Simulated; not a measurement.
**Two runs on Sc**

System: Sc (2 atoms in the cell).
Method of run A: DFT, LDA, PAW with the program's default frozen-core files, scalar-relativistic, no spin polarisation.

The structure derives from an entry of the Crystallography Open Database. Text and figures count atoms from 1; the logs count them from 0 in places.

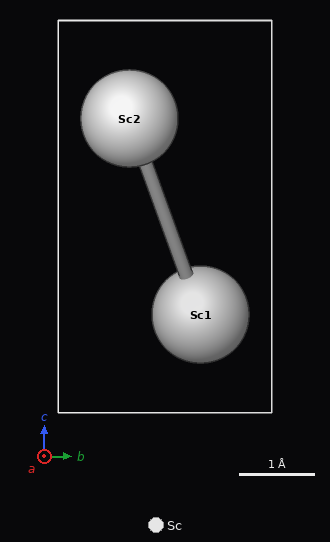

Fig. 1: The input geometry (ball-and-stick view of the cell of the calculation, along the a axis; atoms are numbered from 1 in the order of the input). Near neighbours in the crystal (not all of them lie inside the picture): Sc has 12 Sc at 3.25 to 3.31 Å.

**The input, run A**
```yaml
crystal:
  lattice:
    - [3.3087978973, 0.0, 0.0]
    - [-1.6543989486, 2.865503035, 0.0]
    - [0.0, 0.0, 5.268]
  atoms:
    - { symbol: Sc, position: [0.3333333333, 0.6666666667, 0.25] }
    - { symbol: Sc, position: [0.6666666667, 0.3333333333, 0.75] }
kpoints:
  mp_grid: { grid: [13, 13, 7] }
  band_path:
    path:
      - [0.0, 0.0, 0.0]
      - [0.5, 0.0, 0.0]
      - [0.3333333333, 0.3333333333, 0.0]
      - [0.0, 0.0, 0.0]
      - [0.0, 0.0, 0.5]
      - [0.5, 0.0, 0.5]
      - [0.3333333333, 0.3333333333, 0.5]
      - [0.0, 0.0, 0.5]
      - [0.5, 0.0, 0.5]
    npoints: 5
scf:
  occupations: { method: fermi_dirac, width: 0.03 }
hamiltonian:
  xc: lda
  pseudopotentials: { kind: paw }
output:
  forces: true
  stress: true
  eigenvalues: true
  efg: { contact_densities: true }
```

Hardware: 1 thread of an Arm (aarch64) CPU, shared host.

**Output, shortened to warnings, some set-up lines, iterations and results (run A)**
```
Basis set: ecut = 420 eV, 977 PW (Γ)
Symmetry: 24 space group operations
k-points: 84 of 1183
Initial density: superposition of atomic densities (neutral atoms: chi_scale 0, normalization atom), corrected by the library's trained network
[...]
SCF iter   1: F=—  HF=-4177.939313 eV  |F-HF|=—  |Δ(HF+E_count)|=         —  Δρ=4.25e-3  dr2=4.00e-3  ethr=1.77e-3  ⟨swp⟩=4.0  Hψ=5291  notcnv=0
SCF iter   2: F=—  HF=-4177.938893 eV  |F-HF|=—  |Δ(HF+E_count)|=   4.20e-4  Δρ=2.31e-3  dr2=1.15e-3  ethr=1.82e-5  ⟨swp⟩=2.9  Hψ=2812  notcnv=0
SCF iter   3: F=—  HF=-4177.939120 eV  |F-HF|=—  |Δ(HF+E_count)|=   2.27e-4  Δρ=3.41e-4  dr2=3.27e-5  ethr=5.24e-6  ⟨swp⟩=1.2  Hψ=1326  notcnv=0
SCF iter   4: F=—  HF=-4177.939119 eV  |F-HF|=—  |Δ(HF+E_count)|=   1.61e-6  Δρ=2.99e-5  dr2=3.92e-7  ethr=1.49e-7  ⟨swp⟩=3.0  Hψ=2286  notcnv=0
SCF iter   5: F=-4177.939119 eV  HF=-4177.939119 eV  |F-HF|=6.35e-10  |Δ(HF+E_count)|=   3.66e-8  Δρ=5.81e-6  dr2=8.88e-9  ethr=1.78e-9  ⟨swp⟩=3.0  Hψ=2168  notcnv=0
SCF iter   6: F=-4177.939119 eV  HF=-4177.939119 eV  |F-HF|=2.09e-11  |Δ(HF+E_count)|=   3.50e-9  Δρ=5.53e-7  dr2=1.16e-10  ethr=4.04e-11  ⟨swp⟩=1.5  Hψ=3847  notcnv=0
SCF 1 converged in 6 iterations: F = -4177.939119 eV  dr2 = 1.16e-10
NSCF: frozen V_eff on 41 k-points
SCF converged after 6 iterations
Free energy (F): -4177.939119 eV
Harris-Foulkes:  -4177.939119 eV  (|F-HF|=2.09e-11)
Internal energy: -4177.925032 eV  (E = F + TS)
E sigma→0 (E₀):  -4177.932075 eV
Entropy (-TS):   -0.014087 eV (-7.043 meV/atom)
Fermi energy:    8.842549 eV
--- Per-component energies (eV) ---
  E_band       = -342.568358
  E_kinetic    = 519.185513
  E_local      = -1704.414644  (includes V_loc(G=0)·N_el)
  E_nonlocal   = 173.652785
  E_hartree    = 579.224823
  E_xc         = -204.965583
  E_vxc        = -255.430298  (∫ρ·V_xc dr)
  E_paw        = -1819.794702  (= ΣΔE_a)
  E_vpaw       = -234.010882  (= ΣTr[D̂ρ^β])
  E_aug_tail   = 0.000021  (compensation charges beyond the density's cutoff)
  E_ewald      = -1721.423090
  E_core_change = 0.609846  (= ΣΔE_core)
  E_smearing   = -0.014087  (= −TS)
  E_closure    = -0.000000  (closes the sum)
  Σ components = -4177.939119   (vs F -4177.939119, Δ=0.00e0)
--- Forces (eV/Å), atoms counted from 1 ---
  atom   1  Sc     0.00000000    -0.00000000     0.00000000
  atom   2  Sc     0.00000000     0.00000000     0.00000000
  max |Σ_I F_I| component: 9.25e-18 eV/Å
--- Stress (GPa, compression-positive) ---
       -4.690978      -0.000000       0.000000
       -0.000000      -4.690978       0.000000
        0.000000       0.000000      -6.505937
  P = ⅓ Tr σ = -5.2960 GPa (-52.960 kbar)
--- PAW observables at the nuclei: V_zz in 10²¹ V/m², potentials from the cell's mean, atoms counted from 1 ---
  atom   1  Sc V_zz =    +0.865732   η = 0.0000   by run symmetry: allowed
            electrostatic potential = -2368.042614 V   contact ρ = 48239.197392 e/Å³
  atom   2  Sc V_zz =    +0.865732   η = 0.0000   by run symmetry: allowed
            electrostatic potential = -2368.042614 V   contact ρ = 48239.197392 e/Å³
```

Run B used a changed input.

**The two runs side by side**

| quantity | run A | run B |
| --- | --- | --- |
| outcome | converged | converged |
| free energy per atom (eV) | −2088.9696 | −2140.5719 |
| energy per atom, smearing taken to zero (eV) | −2088.9660 | −2140.5686 |
| pressure (GPa) | −5.30 | −0.06 |
| largest force (eV/Å) | 0.000 | 0.000 |
| SCF iterations | 6 | 6 |
| irreducible k-points | 84 | 84 |
| plane waves at Γ | 977 | 1243 |
| wall time (shared host) | 5.2 s | 12 s |

Which change of the input explains these differences?

The change (lines with − go, lines with + come):
```diff
-  xc: lda
+  xc: r2scan
```

The total energies belong to different methods, so their difference says nothing on which is more stable or more accurate. The pressure goes from −5.30 to −0.06 GPa. The functional changes from LDA to r2SCAN. The number of SCF iterations is the same. The default cutoff goes from 420 to 500 eV with the change. The plane waves at Γ go from 977 to 1243.

**Output, shortened to warnings, some set-up lines, iterations and results (run B)**
```
Basis set: ecut = 500 eV, 1243 PW (Γ), exchange–correlation on 100×100×160 points (64 copies of the dense FFT grid, shifted against one another)
Symmetry: 24 space group operations
k-points: 84 of 1183
Initial density: superposition of atomic densities (neutral atoms: chi_scale 0, normalization atom), corrected by the library's trained network
[...]
SCF iter   1: F=—  HF=-4281.118791 eV  |F-HF|=—  |Δ(HF+E_count)|=         —  Δρ=1.11e-2  dr2=6.31e-2  dr2_τ=4.91e-3  ethr=1.77e-3  ⟨swp⟩=4.1  Hψ=5230  notcnv=0
SCF iter   2: F=—  HF=-4281.146424 eV  |F-HF|=—  |Δ(HF+E_count)|=   2.76e-2  Δρ=4.94e-3  dr2=1.43e-2  dr2_τ=3.99e-4  ethr=2.87e-4  ⟨swp⟩=3.0  Hψ=3033  notcnv=0
SCF iter   3: F=—  HF=-4281.143633 eV  |F-HF|=—  |Δ(HF+E_count)|=   2.79e-3  Δρ=7.40e-4  dr2=1.51e-4  dr2_τ=4.64e-5  ethr=6.48e-5  ⟨swp⟩=2.8  Hψ=2402  notcnv=0
SCF iter   4: F=—  HF=-4281.143811 eV  |F-HF|=—  |Δ(HF+E_count)|=   1.78e-4  Δρ=1.75e-4  dr2=8.15e-6  dr2_τ=7.08e-7  ethr=6.87e-7  ⟨swp⟩=2.3  Hψ=2329  notcnv=0
SCF iter   5: F=—  HF=-4281.143823 eV  |F-HF|=—  |Δ(HF+E_count)|=   1.12e-5  Δρ=2.57e-5  dr2=1.37e-7  dr2_τ=1.99e-8  ethr=3.70e-8  ⟨swp⟩=3.0  Hψ=2064  notcnv=0
SCF iter   6: F=-4281.143823 eV  HF=-4281.143823 eV  |F-HF|=3.53e-9  |Δ(HF+E_count)|=   2.33e-7  Δρ=3.10e-6  dr2=4.80e-9  dr2_τ=3.01e-10  ethr=4.55e-10  ⟨swp⟩=4.1  Hψ=3791  …
SCF 1 converged in 6 iterations: F = -4281.143823 eV  dr2 = 4.80e-9
NSCF: frozen V_eff on 41 k-points
SCF converged after 6 iterations
Free energy (F): -4281.143823 eV
Harris-Foulkes:  -4281.143823 eV  (|F-HF|=3.53e-9)
Internal energy: -4281.130732 eV  (E = F + TS)
E sigma→0 (E₀):  -4281.137278 eV
Entropy (-TS):   -0.013090 eV (-6.545 meV/atom)
Fermi energy:    9.139186 eV
--- Per-component energies (eV) ---
  E_band       = -363.618056
  E_kinetic    = 519.698969
  E_local      = -1689.337480  (includes V_loc(G=0)·N_el)
  E_nonlocal   = 163.516317
  E_hartree    = 574.252907
  E_xc         = -199.596843
  E_vxc        = -282.087677  (∫ρ·V_xc dr)
  E_paw        = -1927.764537  (= ΣΔE_a)
  E_vpaw       = -242.521487  (= ΣTr[D̂ρ^β])
  E_aug_tail   = 0.000010  (compensation charges beyond the density's cutoff)
  E_vtau       = 18.604142  (kinetic-family band-sum trace: ∫τ·v_τ [+ j·A + Jᵃ·Aᵃ] dr)
  E_ewald      = -1721.423090
  E_core_change = -0.476984  (= ΣΔE_core)
  E_smearing   = -0.013090  (= −TS)
  E_closure    = 0.000000  (closes the sum)
  Σ components = -4281.143823   (vs F -4281.143823, Δ=0.00e0)
--- Forces (eV/Å), atoms counted from 1 ---
  atom   1  Sc     0.00000000    -0.00000000     0.00000000
  atom   2  Sc    -0.00000000     0.00000000     0.00000000
  max |Σ_I F_I| component: 9.25e-18 eV/Å
--- Stress (GPa, compression-positive) ---
        0.480967      -0.000000       0.000000
       -0.000000       0.480967       0.000000
        0.000000       0.000000      -1.156877
  P = ⅓ Tr σ = -0.0650 GPa (-0.650 kbar)
--- PAW observables at the nuclei: V_zz in 10²¹ V/m², potentials from the cell's mean, atoms counted from 1 ---
  atom   1  Sc V_zz =    +0.862959   η = 0.0000   by run symmetry: allowed
            electrostatic potential = -2367.404021 V   contact ρ = 48506.228729 e/Å³
  atom   2  Sc V_zz =    +0.862959   η = 0.0000   by run symmetry: allowed
            electrostatic potential = -2367.404021 V   contact ρ = 48506.228729 e/Å³
```

For run A: The cell is under a tension of 5.3 GPa at this level, so it is not at its volume of zero pressure.
